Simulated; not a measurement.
Given this structure:

```cif
data_structure
_symmetry_space_group_name_H-M 'P 1'
_symmetry_Int_Tables_number 1
_cell_length_a 4.2766
_cell_length_b 4.2766
_cell_length_c 5.9270
_cell_angle_alpha 90.000
_cell_angle_beta 90.000
_cell_angle_gamma 90.000
_cell_volume 108.40
loop_
_atom_site_label
_atom_site_type_symbol
_atom_site_fract_x
_atom_site_fract_y
_atom_site_fract_z
_atom_site_occupancy
In1 In 0.00000 0.00000 0.00000 1
As1 As 0.50000 0.00000 0.25000 1
In2 In 0.50000 0.50000 0.50000 1
As2 As 0.00000 0.50000 0.75000 1
```

Question: Summarise the structure in words.

Answer: It has the composition InAs. The symmetry is that of I-4m2 (No. 119), on a body-centred tetragonal lattice. There are 4 atoms in the cell: 2 In, 2 As. The polyhedra are InAs4 tetrahedra; they share corners. Each In atom has four As in a tetrahedral arrangement at 2.60 Å around it. Each As atom has four In in a tetrahedral arrangement at 2.60 Å around it. The bonds build a three-dimensional framework.

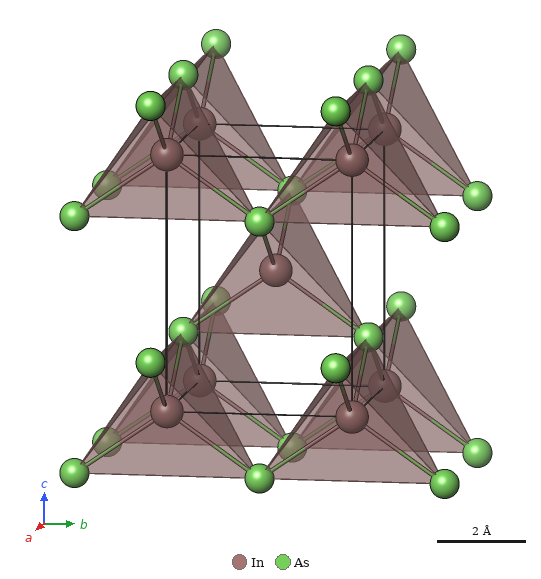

An orthographic polyhedral view of the structure, slightly off an axis. The outline marks the conventional unit cell. A few atoms beyond the faces are included. Colours: indium brown, arsenic green.

Starting structure: a structure as deposited in the Crystallography Open Database. The cell was then strained or its atoms displaced on purpose. The program was used for an electronic-structure calculation on it.

Run time: the PBEsol single point behind this (2 atoms in its input) took 36 s of wall time on one thread of Intel Xeon at 2.5 GHz (Skylake/Cascade Lake), with a peak memory of 0.56 GiB. The command was `dft run input.yaml --threads 1 --pin off --max-ram 2560MiB --backend cpu --events-out ev --progress --plain --runs-dir out`. The host was shared with other jobs. The program was a development build.
